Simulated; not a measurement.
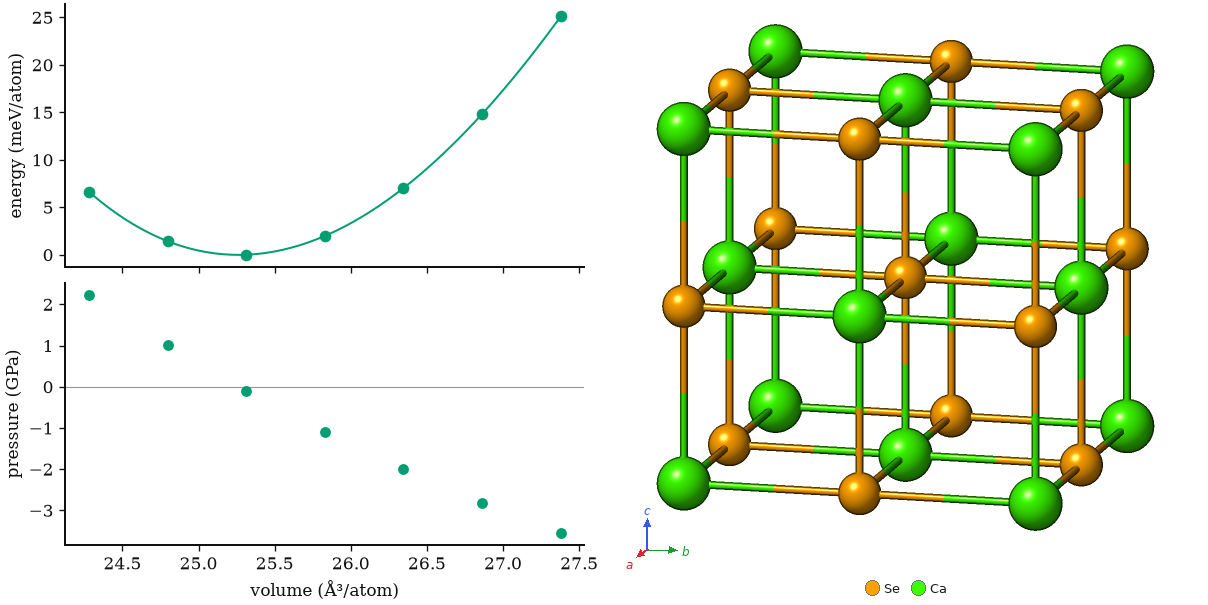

The picture above shows the energy and pressure against volume for CaSe, space group Fm-3m (No. 225). The conventional cell is drawn beside the plot.

Cell as given: a = 4.180 Å, b = 4.180 Å, c = 4.180 Å, α = 60.00°, β = 60.00°, γ = 60.00°; 2 atoms.

Method: plane-wave DFT, no spin polarisation; energies at scaled volumes of the given cell, shape and fractions fixed, counted from the fit's minimum, third-order Birch-Murnaghan fit. Level: PBEsol.

- k mesh: 8×8×8
- occupations: Fermi–Dirac
- smearing width: 0.05 eV
- potentials: built-in PAW
- wave cutoff: 420 eV
- density cutoff: 1680 eV

Question: How stiff is the solid, and where is its volume at rest?

Answer: A third-order Birch–Murnaghan fit gives V0 = 25.26 Å³/atom, B0 = 52.1 GPa and B′ = 4.1.

Question: Read off the course of the pressure.

Answer: It falls from 2.24 GPa at volume 24.28 Å³/atom to −3.55 GPa at 27.38 Å³/atom, and changes sign near 25.27 Å³/atom.

Timing: the PBEsol equation of state behind this (2 atoms in its input) took 4 s on 2 threads of Intel Xeon 6975P-C (Granite Rapids). The host was shared, and the program was a development build.
